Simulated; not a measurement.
The coordinates of a crystal:

```
Ru
1.0
     3.71510    0.00000    0.00000
     0.00000    3.71510    0.00000
     0.00000    0.00000    3.71510
Ru
4
Direct
  0.00000 0.00000 0.00000
  0.00000 0.50000 0.50000
  0.50000 0.00000 0.50000
  0.50000 0.50000 0.00000
```

What would you see if this were drawn?

Answer. The element is ruthenium. The lattice is face-centred cubic and the space group Fm-3m (No. 225). Prototype: face-centred cubic (Cu type). The cell holds four atoms. The neighbours of Ru are twelve Ru in a cuboctahedral arrangement at 2.63 Å. The bonds build a three-dimensional framework.

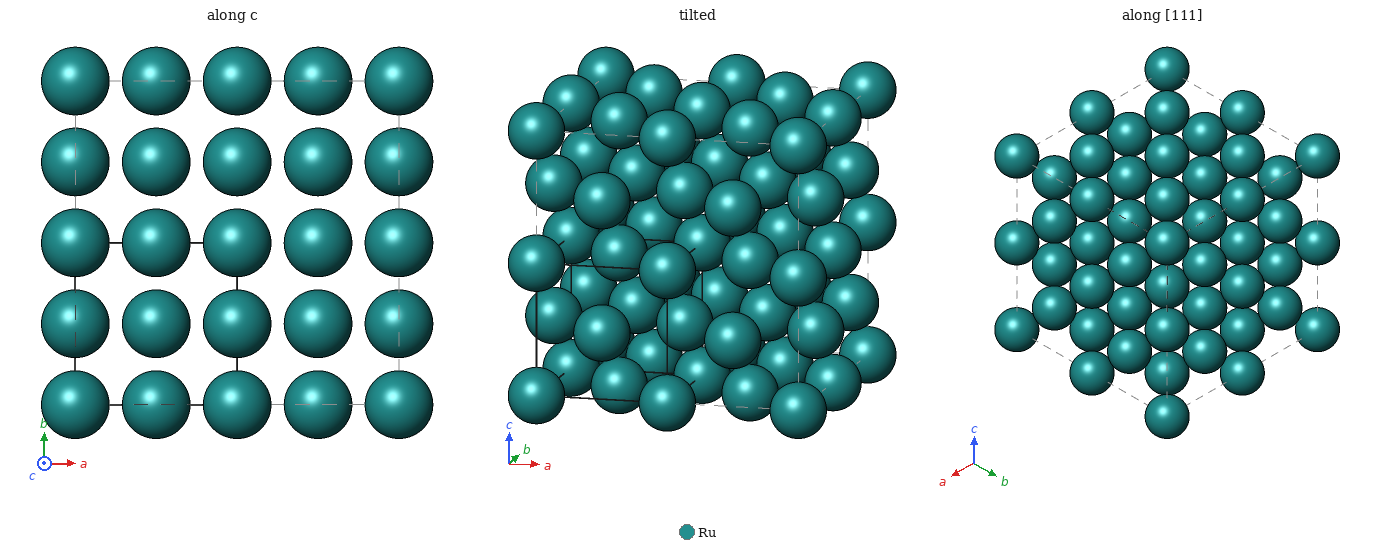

The crystal in a spheres-only representation, seen along the c axis, slightly off an axis and along [111]. Solid lines give the conventional unit cell, repeated here 2×2×2 times.

The model was built from a structure as deposited in the Crystallography Open Database. The cell was then strained or its atoms displaced on purpose. It went into a calculation with the program.

At this level of theory the cell isn't at rest (compressed, at 28 GPa), so its distances can differ from those at equilibrium, the more so the softer the solid.

The PBE single point behind this took 3 s of wall time on one thread (processor not recorded). The program was a development build.
